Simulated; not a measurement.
Single-point calculation of Al₁₂NiN₁₂ (part 3 of 4)

The same run, continued: Al₁₂NiN₁₂ (slab, 25 atoms in the cell); DFT PBE+D3(BJ), scalar-relativistic, plane waves, PAW, spin-polarised; cutoff 420 eV, 5×6×1 k-mesh, Gaussian smearing of 0.05 eV, collinear spins. The structure derives from an entry of the Crystallography Open Database. It belongs to a series of runs on one base structure; here: Ni lifted by +1.20 A from its best place.

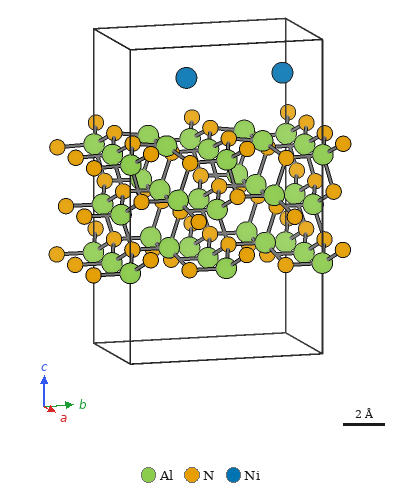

The structure (ball-and-stick view of the 1 × 2 repeat of the cell, with the vacuum cut short, seen slightly off an axis; bonded neighbours outside the cell are drawn too). An atom can appear more than once, as a periodic image.

**Output, continued**
```
SCF iter   1: F=—  HF=-16922.730195 eV  |F-HF|=—  |Δ(HF+E_count)|=         —  Δρ=1.52e-6 (↑2.64e-7 ↓1.52e-6)  dr2=6.45e-9  dr2_m=4.28e-9  M=2.000 μB ∫|m|=2.040 μB  ethr=1.25e-11  p=-0.095 e·Å  D=-2.20e-2 V/Å  ΔV_dip=0.56 eV  dr2_dipole=4.00e-11  V_vac-E_F(+/−)=4.56/4.00 eV  ⟨swp⟩=1.3  Hψ=38988  notcnv=0
efield: sawtooth ramp at fractional position 0.9906 (kept from the solve that this one continues, or follows in the run), width 0.0400; the density the first Hamiltonian is built on has a dipole p = -0.095 e·Å; the dipole correction subtracts the counter field D = -2.20e-2 V/Å, which shifts the + side's vacuum level by +0.56 eV against the − side's; the planar-averaged density in the ramp window peaks in size at 6.8e-7 e/Å³
spin=Collinear: Resta preconditioning applied to the charge; magnetization (m = ρ↑ − ρ↓) channel mixes plain (no charge-response kernel on spin).
SCF iter   2: F=—  HF=-16922.708315 eV  |F-HF|=—  |Δ(HF+E_count)|=   2.19e-2  Δρ=6.40e-3 (↑8.85e-4 ↓6.40e-3)  dr2=2.67e-1  dr2_m=6.23e-2  M=1.843 μB ∫|m|=1.876 μB  ethr=8.77e-7  p=-0.074 e·Å  D=-1.72e-2 V/Å  ΔV_dip=0.44 eV  dr2_dipole=5.05e-3  V_vac-E_F(+/−)=4.66/4.22 eV  ⟨swp⟩=1.2  Hψ=13516  notcnv=0
preconditioner: auto → LDOS  [metal: Δε(μ)=0.033 eV  Ē_g=10.630 eV  σ=0.050 eV  W_gap=0.36  n_scr=102 (ndim 8)  ℏωp=13.7 eV  f_vac=0.562  D(μ)=12.14/eV (n_scr^D=64)]
spin=Collinear: LDOS preconditioning applied to the charge; magnetization (m = ρ↑ − ρ↓) channel mixes plain (no charge-response kernel on spin).
SCF iter   3: F=—  HF=-16922.697922 eV  |F-HF|=—  |Δ(HF+E_count)|=   1.04e-2  Δρ=5.95e-4 (↑2.68e-4 ↓5.95e-4)  dr2=2.17e-3  dr2_m=4.12e-4  M=2.000 μB ∫|m|=2.040 μB  ethr=8.77e-7  p=-0.093 e·Å  D=-2.14e-2 V/Å  ΔV_dip=0.54 eV  dr2_dipole=9.72e-6  V_vac-E_F(+/−)=4.53/3.99 eV  ⟨swp⟩=1.0  Hψ=7792  notcnv=0
SCF iter   4: F=—  HF=-16922.727115 eV  |F-HF|=—  |Δ(HF+E_count)|=   2.92e-2  Δρ=4.34e-4 (↑1.63e-4 ↓4.34e-4)  dr2=1.05e-3  dr2_m=2.13e-4  M=1.999 μB ∫|m|=2.038 μB  ethr=8.77e-7  p=-0.096 e·Å  D=-2.22e-2 V/Å  ΔV_dip=0.56 eV  dr2_dipole=2.47e-7  V_vac-E_F(+/−)=4.56/4.00 eV  ⟨swp⟩=1.0  Hψ=8197  notcnv=0
WARN: The output density's exchange-correlation potential varies sharply where the density is thin. Do not read a vacuum level from v_tot or v_xc, or from such a field of the output density. On a cell that repeats whose density bears no net charge and no dipole along the vacuum's axis use v_es (v_loc + v_h of the components); under efield.dipole_correction with no amplitude use v_es + v_field, which holds any external_charges[].barrier, or the levels of the report's work_function block, which leave it out; under a non-zero efield.amplitude the vacuum is tilted and has no level; on a cell that repeats and bears such a dipole with no correction it is tilted too, and efield.dipole_correction with no amplitude gives each side of its ramp a level where efield: is served; in a cell that repeats whose density bears a net charge (total_charge, or a fill off its count) it is curved and has none; of a slab under crystal.periodic whose density bears no net charge use v_es, which has a level on each side, short of where the two are joined; of another it falls or rises all the way out and has none; of a slab beside external_charges read slab_vacuum_level instead, which it has where they leave it neutral. The grid or the basis barely resolves most such structure, and the values can differ between equally converged runs; as a rule a tighter scf.convergence.dr2_threshold does not remove it. Where the density itself ripples (under the LDA too) a higher basis.ecutwfc lessens it. The files hold the spikes' plane waves up to the density's cutoff. Files: v_tot_of_output_density and the like, and their columns of v_z.tsv (output.write_potential); v_xc_of_output_density and the like, and their columns of v_comp_z.tsv (output.write_potential_components). Measured: with its Gaussian average of σ = 0.25 Å subtracted twice, the exchange-correlation potential is over 0.1 eV at 2834 of the grid points where the equally averaged density (valence and model cores) is under 1e-3 e/Å³, and 1.02 eV at the most among them, at an averaged density of 1.0e-3 e/Å³. The input density's (outcome.potential() and, of a run that writes arrays, v_tot and v_xc) is over 0.1 eV, so measured, at 2257 points of its own thin density, 1.02 eV at the most. See output.write_potential in the manual, Limitations
SCF converged after 25 iterations
Magnetization: 1.9998 μB (57.9999 up, 56.0001 down)
Absolute magnetization: 2.0405 μB (∫|ρ↑−ρ↓|, with the PAW one-centre terms)
Spin contamination: 0.0073 ħ² per cell (⟨S²⟩ above its minimum at these occupations)
Per-site moments (μB) at R_I (Å): [(8.898367699571516e-5, 0.7792480986713982), (8.898367699571715e-5, 0.7792480986713981), (0.00016550144106072896, 0.7792480986713982), (0.00016550144106068992, 0.7792480986713981), (-3.031790592616493e-7, 0.7792480986713981), (8.168256151718276e-6, 0.7792480986713982), (0.0003049587807683842, 0.7792480986713981), (0.0001432302936341749, 0.7792480986713982), (0.0003430279592226706, 0.7740395827188802), (1.4353964984021326e-5, 0.7740395827188803), (0.0004861919046248581, 0.77128062780901), (0.000277340050137515, 0.77128062780901), (2.0922926296901464e-5, 0.77128062780901), (2.092292629689228e-5, 0.77128062780901), (0.0040020501174607885, 0.7740395827188802), (0.004002050117460797, 0.7740395827188803), (0.00012474345037474883, 0.7563836881998508), (0.00012474345037478032, 0.7563836881998509), (0.002861796888880851, 0.7581058301892489), (0.002861796888880914, 0.7581058301892492), (0.0007620138086934053, 0.7299594256749411), (5.165868900252249e-5, 0.7299594256749411), (0.06997109471848847, 0.7299594256749411), (0.004960981232059772, 0.7299594256749411), (1.4849749262140945, 1.183213288395039)]
Free energy (F): -16922.730195 eV
Harris-Foulkes:  -16922.730195 eV  (|F-HF|=3.38e-9)
Internal energy: -16922.728485 eV  (E = F + TS)
E sigma→0 (E₀):  -16922.729340 eV
Entropy (-TS):   -0.001710 eV (-0.068 meV/atom)
Fermi energy:    0.198733 eV
Dipole field:    D = -0.021971 V/Å  (p = -0.095052 e·Å, saw-weighted, corrected)
Work function:   Φ+ = 4.5561 eV   Φ− = 4.0006 eV
Levels:          The Fermi level and band energies are counted from a zero that moves with the ramp; work functions are not
--- Per-component energies (eV) ---
  E_band       = -1199.154892
  E_kinetic    = 2171.593413
  E_local      = -66647.575044  (includes V_loc(G=0)·N_el)
  E_nonlocal   = 1316.962542
  E_hartree    = 32083.760950
  E_xc         = -1292.473686
  E_vxc        = -1385.049635  (∫ρ·V_xc dr)
  E_paw        = -8780.771874  (= ΣΔE_a)
  E_vpaw       = -821.625526  (= ΣTr[D̂ρ^β])
  E_aug_tail   = 0.001660  (compensation charges beyond the density's cutoff)
  E_efield     = 0.001044  (sawtooth field / dipole correction)
  E_vefield    = -0.977288  (∫n·V_field dr)
  E_ewald      = 24231.027499
  E_disp       = -5.254988  (pairwise vdW)
  E_smearing   = -0.001710  (= −TS)
  E_closure    = -0.000000  (closes the sum)
  Σ components = -16922.730195   (vs F -16922.730195, Δ=0.00e0)
--- Forces (eV/Å), atoms counted from 1 ---
  atom   1  Al    -0.00181465    -1.81149739     1.86138803
  atom   2  Al     0.00181465    -1.81149739     1.86138803
  atom   3  N      0.00001317     0.79891393     0.35022078
  atom   4  N     -0.00001317     0.79891393     0.35022078
  atom   5  Al    -0.00000000     1.02571811    -1.71664095
  atom   6  Al    -0.00000000     1.02002268    -1.72156149
  atom   7  N     -0.00000000     0.31961374    -1.28006160
  atom   8  N     -0.00000000     0.31855640    -1.29174561
  atom   9  Al     0.00000000    -0.35983417     0.35265459
  atom  10  Al     0.00000000    -0.35192027     0.32303794
  atom  11  N      0.00000000    -0.00908175     0.40151056
  atom  12  N      0.00000000    -0.00796307     0.43190773
  atom  13  Al    -0.03801938     0.08111129     0.04385586
  atom  14  Al     0.03801938     0.08111129     0.04385586
  atom  15  N      0.07188754     0.02385732     0.08965744
  atom  16  N     -0.07188754     0.02385732     0.08965744
  atom  17  Al    -0.22241763    -0.25193654    -0.06177954
  atom  18  Al     0.22241763    -0.25193654    -0.06177954
  atom  19  N     -0.05319959    -0.09041622    -0.27106391
  atom  20  N      0.05319959    -0.09041622    -0.27106391
  atom  21  Al     0.00000000     0.84916231     1.13890686
  atom  22  Al     0.00000000     0.15011288     0.16180479
  atom  23  N      0.00000000    -0.41829739     0.38996765
  atom  24  N      0.00000000    -0.04674697     0.01258434
  atom  25  Ni    -0.00000000     0.01066661    -1.22690355
  max |Σ_I F_I| component: 7.39e-5 eV/Å
--- Stress (GPa, compression-positive) ---
        1.229228       0.000000       0.000000
        0.000000      -1.150293       0.139523
        0.000000       0.139513      -0.916947
  P = ⅓ Tr σ = -0.2793 GPa (-2.793 kbar)
--- Band table (eV; the first three rows and the last of 24) ---
  k-point 0 ↑: bands = ["-103.1826", "-64.3108", "-63.5787", "-62.8892", "-16.3855", "-15.7160", "-14.8884", "-14.8698", "-14.8660", "-14.2201", "-14.0769", "-13.9442", "-13.6522", "-13.3405", "-13.0224", "-12.7610", "-7.1061", "-6.5864", "-6.4842", "-6.4294", "-6.1520", "-5.7140", "-5.7009", "-5.1603", "-5.1151", "-4.9917", "-4.9275", "-4.9080", "-4.5572", "-4.3932", "-4.3416", "-4.0948", "-3.4766", "-3.3375", "-3.2835", "-3.2268", "-3.0749", "-3.0272", "-2.9151", "-2.7449", "-2.5248", "-2.5039", "-2.4363", "-2.3569", "-2.2520", "-1.9594", "-1.8550", "-1.5973", "-1.5690", "-1.4761", "-1.3124", "-1.2580", "-1.2529", "-1.0655", "-0.9915", "-0.9509", "-0.8066", "-0.2456", "0.7862", "2.1910", "2.2130", "3.0235", "3.7570", "3.9660", "4.1099", "4.2897", "4.3127", "4.5850", "4.6768", "4.6881", "4.8601", "5.1143", "5.5330", "5.5934", "5.6504", "5.8208", "6.1761", "6.2546", "6.2925", "6.3922", "6.4823", "6.8929", "6.9438"]
  k-point 1 ↑: bands = ["-103.1826", "-64.3108", "-63.5787", "-62.8892", "-16.2877", "-15.6497", "-14.8465", "-14.8398", "-14.8232", "-14.3911", "-14.1165", "-13.9775", "-13.7268", "-13.3486", "-13.1043", "-12.7446", "-6.7971", "-6.7011", "-6.6279", "-6.5354", "-6.0811", "-6.0465", "-6.0283", "-5.5295", "-5.3497", "-5.1178", "-4.5714", "-4.3503", "-4.3039", "-4.2034", "-4.1875", "-4.1068", "-3.5919", "-3.4166", "-3.0718", "-3.0391", "-2.9135", "-2.7755", "-2.6914", "-2.6883", "-2.5684", "-2.5263", "-2.5042", "-2.2389", "-2.1786", "-2.0921", "-2.0471", "-1.8222", "-1.5941", "-1.4978", "-1.3038", "-1.2608", "-1.2395", "-1.0645", "-0.9793", "-0.9674", "-0.8520", "-0.1504", "0.9637", "2.0721", "2.3327", "2.8623", "3.8545", "3.9364", "4.1655", "4.1968", "4.3140", "4.5121", "4.6076", "4.7018", "4.7796", "5.0834", "5.4405", "5.5295", "5.6510", "5.7223", "6.0060", "6.0100", "6.3259", "6.5536", "6.6655", "6.7705", "7.1803"]
  k-point 2 ↑: bands = ["-103.1826", "-64.3108", "-63.5787", "-62.8892", "-16.0130", "-15.5141", "-14.8565", "-14.7345", "-14.7220", "-14.7183", "-14.2221", "-14.0603", "-13.8911", "-13.3458", "-13.2765", "-12.7108", "-6.8700", "-6.8116", "-6.6585", "-6.5119", "-6.4714", "-6.0334", "-6.0153", "-5.8517", "-5.6197", "-5.5429", "-4.2465", "-4.2253", "-3.9837", "-3.7225", "-3.6113", "-3.3878", "-3.3859", "-3.2633", "-3.2466", "-3.0233", "-3.0134", "-2.9616", "-2.7340", "-2.4944", "-2.4818", "-2.4398", "-2.2816", "-2.2434", "-2.2223", "-2.1986", "-2.1446", "-1.8982", "-1.6716", "-1.5168", "-1.2907", "-1.2666", "-1.1927", "-1.1140", "-0.9617", "-0.9458", "-0.8065", "-0.0479", "1.0606", "2.0435", "2.3108", "2.8154", "3.8170", "4.0170", "4.0490", "4.1713", "4.4659", "4.5961", "4.6348", "4.6713", "4.8608", "5.1617", "5.2359", "5.3892", "5.4869", "5.7556", "5.8255", "6.0104", "6.2904", "6.7365", "6.7658", "6.8626", "6.9812"]
  k-point 11 ↓: bands = ["-101.6992", "-62.4223", "-62.1596", "-61.8169", "-15.3925", "-15.3168", "-15.0895", "-15.0260", "-14.7116", "-14.6187", "-14.5095", "-14.3866", "-13.7286", "-13.4711", "-13.1618", "-12.9505", "-6.2962", "-6.2891", "-6.1715", "-6.1310", "-6.0567", "-6.0230", "-5.5190", "-5.4732", "-5.3548", "-5.3343", "-4.9435", "-4.8802", "-4.5337", "-4.3392", "-4.1959", "-4.0956", "-3.3277", "-3.2673", "-3.2555", "-3.1363", "-2.7691", "-2.6407", "-2.5719", "-2.5522", "-2.5068", "-2.4873", "-2.3436", "-2.2696", "-2.1789", "-2.1400", "-2.0323", "-1.8937", "-1.5619", "-1.1461", "-0.8883", "-0.8121", "-0.7838", "-0.4890", "-0.1171", "0.1470", "0.2999", "0.9617", "1.3331", "1.6707", "2.5966", "2.7896", "4.3606", "4.5939", "4.7061", "4.8464", "4.9849", "5.0906", "5.1281", "5.4212", "5.4632", "5.5021", "5.7778", "5.8069", "5.8856", "6.1184", "6.3090", "6.3746", "6.4997", "6.7518", "6.8487", "6.9192", "6.9850"]
--- Löwdin populations: 25 sites ---
  site symbol       q [e]    m [muB]
     0     Al      1.8925     0.0006
     1     Al      1.8925     0.0006
     2      N      5.9775     0.0002
     3      N      5.9775     0.0002
     4     Al      1.9380    -0.0000
     5     Al      1.9378     0.0001
     6      N      6.0348     0.0004
     7      N      6.0348     0.0002
     8     Al      1.8944     0.0010
     9     Al      1.8959    -0.0002
    10      N      6.0463     0.0005
    11      N      6.0460     0.0003
    12     Al      1.9193     0.0002
    13     Al      1.9193     0.0002
    14      N      6.0374     0.0049
    15      N      6.0374     0.0049
    16     Al      1.9111    -0.0018
    17     Al      1.9111    -0.0018
    18      N      6.0483     0.0038
    19      N      6.0483     0.0038
    20     Al      1.9399     0.0133
    21     Al      1.8314     0.0049
    22      N      6.0494     0.1041
    23      N      6.0474     0.0066
    24     Ni     17.7852     1.8378
  spilling = 0.008303 (of n_electrons = 114.000000)
```

**File populations.tsv**
```
# site	symbol	l	j	q_up	q_dn
# orbitals = lowdin
# n_electrons = 114.000000
# spilling = 0.008303
0	Al	0_3S	-	0.328979	0.328734
0	Al	1_3P	-	0.617598	0.617196
1	Al	0_3S	-	0.328979	0.328734
1	Al	1_3P	-	0.617598	0.617196
2	N	0_2S	-	0.732904	0.732883
2	N	1_2P	-	2.255931	2.255745
3	N	0_2S	-	0.732904	0.732883
3	N	1_2P	-	2.255931	2.255745
4	Al	0_3S	-	0.282955	0.282967
4	Al	1_3P	-	0.686025	0.686020
5	Al	0_3S	-	0.282961	0.282946
5	Al	1_3P	-	0.685990	0.685953
6	N	0_2S	-	0.710620	0.710401
6	N	1_2P	-	2.306956	2.306783
7	N	0_2S	-	0.710562	0.710488
7	N	1_2P	-	2.306891	2.306809
8	Al	0_3S	-	0.278060	0.277705
8	Al	1_3P	-	0.669632	0.668983
9	Al	0_3S	-	0.277965	0.277986
9	Al	1_3P	-	0.669914	0.670063
10	N	0_2S	-	0.701698	0.701655
10	N	1_2P	-	2.321748	2.321242
11	N	0_2S	-	0.701613	0.701567
11	N	1_2P	-	2.321542	2.321240
12	Al	0_3S	-	0.278884	0.278830
12	Al	1_3P	-	0.680874	0.680720
13	Al	0_3S	-	0.278884	0.278830
13	Al	1_3P	-	0.680874	0.680720
14	N	0_2S	-	0.705891	0.705126
14	N	1_2P	-	2.315289	2.311139
15	N	0_2S	-	0.705891	0.705126
15	N	1_2P	-	2.315289	2.311139
16	Al	0_3S	-	0.275396	0.275937
16	Al	1_3P	-	0.679247	0.680486
17	Al	0_3S	-	0.275396	0.275937
17	Al	1_3P	-	0.679247	0.680486
18	N	0_2S	-	0.704900	0.704934
18	N	1_2P	-	2.321152	2.317296
19	N	0_2S	-	0.704900	0.704934
19	N	1_2P	-	2.321152	2.317296
20	Al	0_3S	-	0.293246	0.295046
20	Al	1_3P	-	0.683357	0.668212
21	Al	0_3S	-	0.290317	0.290133
21	Al	1_3P	-	0.627853	0.623102
22	N	0_2S	-	0.726268	0.713005
22	N	1_2P	-	2.350520	2.259649
23	N	0_2S	-	0.717102	0.716619
23	N	1_2P	-	2.309895	2.303810
24	Ni	0_3S	-	0.999494	0.999497
24	Ni	0_4S	-	0.839768	0.263997
24	Ni	1_3P	-	2.999406	2.999320
24	Ni	2_3D	-	4.972839	3.710902
```

The PBE+D3(BJ) single point behind this (25 atoms in its input) took 2.7 min of wall time on 4 threads of AMD EPYC 9R45 (Zen 5), with a peak memory of 4.4 GiB. Command: `dft run input.yaml --threads 4 --pin off --max-ram 10240MiB --backend cpu --events-out ev --progress --plain --runs-dir out`. The host was shared with other jobs. The program was a development build.
